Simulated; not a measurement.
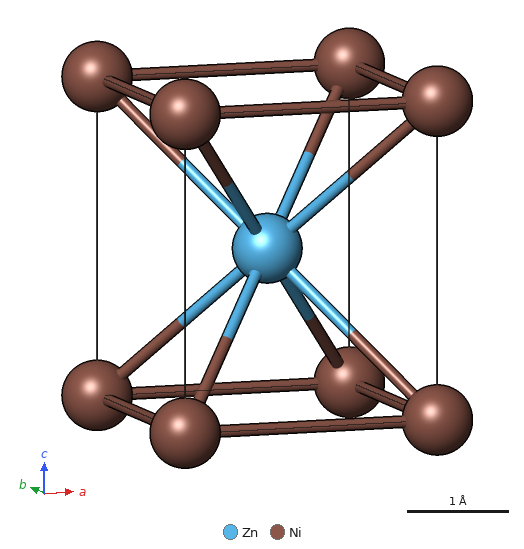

An orthographic ball-and-stick view of the structure, slightly off an axis. One conventional unit cell is framed, with atoms on its boundary repeated. Cell: a = 2.67 Å, b = 2.67 Å, c = 3.22 Å, α = 90.00°, β = 90.00°, γ = 90.00°.

Starting structure: a structure as deposited in the Crystallography Open Database. Earlier steps of the study, as a rule a relaxation of our own, may have changed the cell and positions, so they can lie some per cent off the listed ones. It was run through an electronic-structure code as a DFT input.

Summary of the structure:

Chemical formula ZnNi. Space group: P4/mmm (No. 123). Lattice: primitive tetragonal. In terms of structure types, this is CuAu (L1₀) type. The cell holds 2 atoms (1 Zn, 1 Ni), Z = 1. Zn bonds to eight Ni and four Zn in a distorted cuboctahedral arrangement (about 2.5 Å to Ni, 2.7 Å to Zn). The neighbours of Ni are eight Zn and four Ni in a distorted cuboctahedral arrangement (about 2.5 Å to Zn, 2.7 Å to Ni). The bonds build a three-dimensional framework.

The numbers come from DFT PBEsol, scalar-relativistic, plane waves, PAW, using plane-wave cutoff 420 eV, 16×16×14 k-mesh, Gaussian smearing of 0.1 eV, no spin polarisation (a spin-restricted run, not always the ground state).

How large a gap does the method give, if there is one?

No gap: in this calculation bands cross the Fermi level.

Predict the Bader charges.

Zn +0.21 e; Ni -0.21 e.

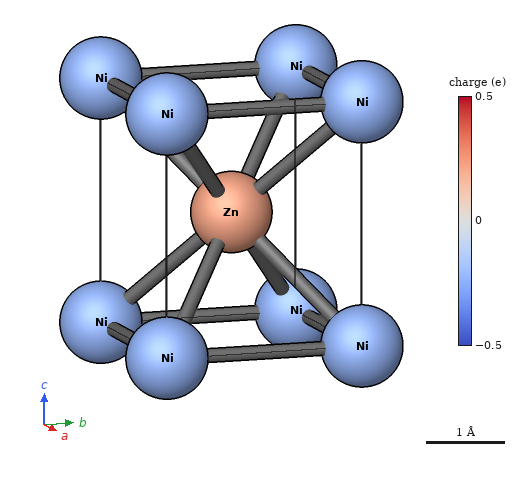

The atoms coloured by those charges. The run's cell of 2 atoms is drawn.

Is this the optimised geometry for these settings?

Yes. All forces vanish to within 0.01 eV/Å. The pressure is 0.0 GPa, close to zero.

Time and hardware: a run of the PBEsol single point behind this (2 atoms in its input) needed 47 s (wall time) on one thread of Arm Neoverse V1, with a peak memory of 0.53 GiB. Command: `dft run input.yaml --threads 1 --pin off --max-ram 2560MiB --backend cpu --events-out ev --progress --plain --runs-dir out`. The host was shared, so the time is rough. The program was a development build.
